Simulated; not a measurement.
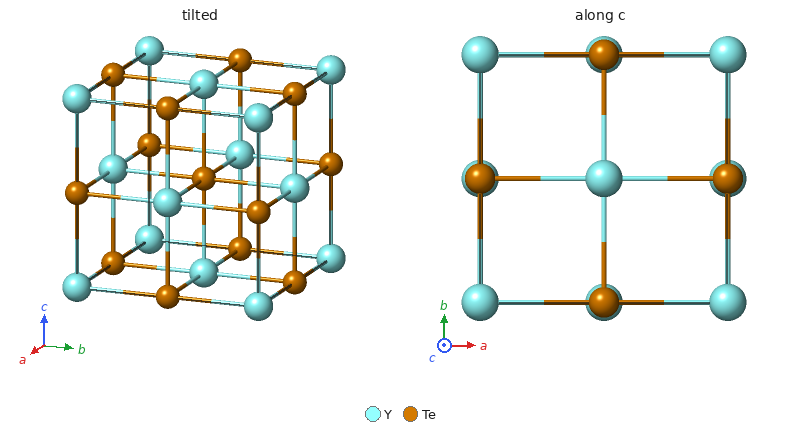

A ball-and-stick picture of a crystal structure, seen slightly off an axis and along the c axis. One conventional unit cell is framed, with atoms on its boundary repeated. Cell: a = 6.17 Å, b = 6.17 Å, c = 6.17 Å, α = 90.00°, β = 90.00°, γ = 90.00°.

The initial geometry was a structure as deposited in the Crystallography Open Database. Earlier steps of the study may have refined or changed the cell and positions. It was run through an electronic-structure code as a DFT input.

Summary of the structure:

Answer. This is YTe. Symmetry: Fm-3m (No. 225), face-centred cubic lattice. In terms of structure types, this is rock salt (NaCl type). The cell comprises 4 formula units: 4 Y, 4 Te. Each Y atom is coordinated by six Te in an octahedral arrangement at about 3.1 Å. Around each Te lie six Y in an octahedral arrangement at about 3.1 Å. The bonds build a three-dimensional framework.

Electronic-structure method: DFT PBE, scalar-relativistic, plane waves, PAW. Parameters: a basis cut at 420 eV, k-points about 0.15 Å⁻¹ apart, Gaussian smearing of 0.1 eV, no spin polarisation.

Predict the gap.

Answer. No gap: in this calculation bands cross the Fermi level.

What are the atomic charges by Bader's partition?

Answer. Y +1.53 e; Te -1.53 e.

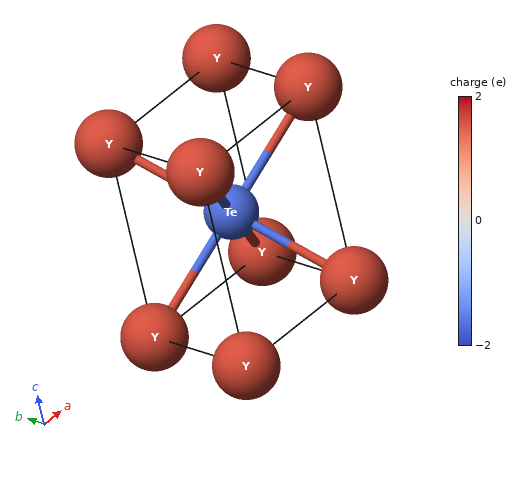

The atoms coloured by those charges. The run's cell of 2 atoms is drawn, so axes and origin can differ from the first picture.

Is the structure in equilibrium?

Answer. Yes. All forces vanish to within 0.01 eV/Å. The pressure is 0.0 GPa, close to zero.

Cost: the PBE single point behind this (2 atoms in its input) needed 21 s of wall time on one thread of Arm Neoverse V1, with a peak memory of 0.39 GiB. Command: `dft run input.yaml --threads 1 --pin off --max-ram 2560MiB --backend cpu --events-out ev --progress --plain --runs-dir out`. The host was shared, so the time is rough. The program was a development build.
